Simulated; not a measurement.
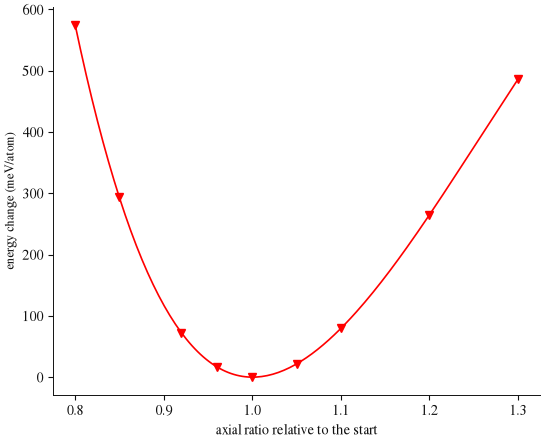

Plotted: energy change against relative axial ratio for SiGe, space group P6_3mc (No. 186).

Starting cell:
```xyz
4
Lattice="3.9045 0.0000 0.0000 -1.9522 3.3814 0.0000 0.0000 0.0000 6.4508" Properties=species:S:1:pos:R:3 pbc="T T T"
Si    1.9522    1.1271    5.6419
Si    0.0000    2.2542    2.4165
Ge    1.9522    1.1271    3.2279
Ge    0.0000    2.2542    0.0025
```

Computed with an electronic-structure code: deformation of a crystal at fixed volume, lengths along the axis scaled against those across it, fractional coordinates fixed, by plane-wave density functional theory with PAW datasets, free energies less that of the undisturbed cell; scalar-relativistic. Level: r2SCAN, no spin polarisation.

- wave cutoff: 500 eV
- k mesh: 12×12×6
- occupations: Gaussian
- smearing width: 0.05 eV
- k shift: (0, 0, 0) (mesh steps)
- start: as given
- path: axial
- axis direction: (0, 0, 1) (Cartesian unit vector)

Where is the energy change lowest, and are there other minima?

Answer. The lowest computed point is at relative axial ratio 1.00 (0 meV/atom), and no other minimum shows.

Limits of the calculation: gap closes along the scan on a mesh chosen for the insulator; reference crystal is not relaxed; the atomic fractions, and in a volume scan the shape, are frozen while scaling, which makes layered, chain and framework solids too stiff.

Run times: 9 of the runs behind this (r2SCAN single point; inputs of 4 atoms) took 29 to 47 s of wall time each (median 33 s), on one thread of Arm Neoverse V2. Launch command: `dft run input.yaml --threads 1 --pin off --max-ram 2560MiB --backend cpu --events-out ev --progress --plain --runs-dir out`. The hosts were shared with other jobs. The program was a development build.
